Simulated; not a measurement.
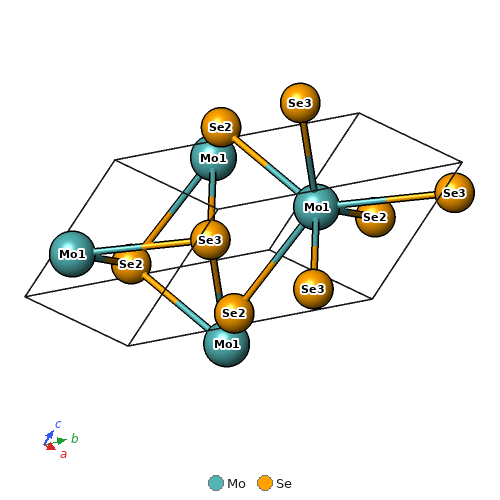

The system is MoSe₂ (R3m, No. 160; 3 atoms in the cell); the picture shows the reference structure. The energy is mapped over the lattice constants a and c of the conventional cell. Coordinates scanned: (1) lattice constant a (and b); (2) lattice constant c. Nothing is relaxed (fractional coordinates fixed). The scan uses a 7 × 7 grid. Points are written as (first, second). Energies are in meV/atom, from the lowest grid point. The band gap closes in part of the range. Method: DFT PBEsol+D3(BJ), scalar-relativistic, plane waves, PAW. Settings: cutoff 420 eV, k-mesh 12×12×12, gaussian smearing 0.05 eV, no spin polarisation.

Its coordinates:

```xyz
3
Lattice="1.6184 0.9344 6.1272 -1.6184 0.9344 6.1272 0.0000 -1.8688 6.1272" Properties=species:S:1:pos:R:3 pbc="T T T"
Mo    0.0000    0.0000   12.2582
Se    0.0000    0.0000    4.4641
Se    0.0000    0.0000    7.7943
```

Range: lattice constant a (and b) from 3.075 to 3.399 Å; lattice constant c from 15.73 to 21.03 Å.

Q: What will the energy surface look like?

A: The lowest grid point is at (3.237 Å, 18.38 Å). It is the only kind of minimum in the scanned range. The highest grid point, (3.075 Å, 15.73 Å), lies 860 meV/atom above the lowest. Round the minimum the valley is somewhat tilted: raising lattice constant a (and b) shifts the best value of lattice constant c downwards (coupling k₁₂/√(k₁₁k₂₂) about 0.5).

```csv
"lattice constant c ↓, lattice constant a (and b) →",3.075,3.129,3.183,3.237,3.291,3.345,3.399
21.03,243,237,252,285,332,393,465
20.15,131,112,115,137,175,228,294
19.26,79,42,29,37,63,106,162
18.38,104,44,11,0,10,38,81
17.50,227,138,77,43,31,40,66
16.62,471,345,250,185,145,128,132
15.73,860,685,548,443,368,320,295
```

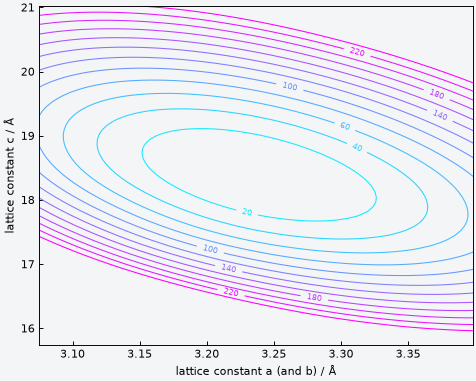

Drawn: contour lines labelled in meV/atom (none above 240). Between grid points the surface is interpolated.

Each point was launched as `dft run input.yaml --threads 1 --pin off --max-ram 2048MiB --backend cpu --events-out ev --progress --plain --runs-dir out`. Time for the 49 points that were run: 12 min on 1 thread of Intel(R) Xeon(R) 6975P-C (Granite Rapids), on a shared host.

PAW datasets: the set soft_1.
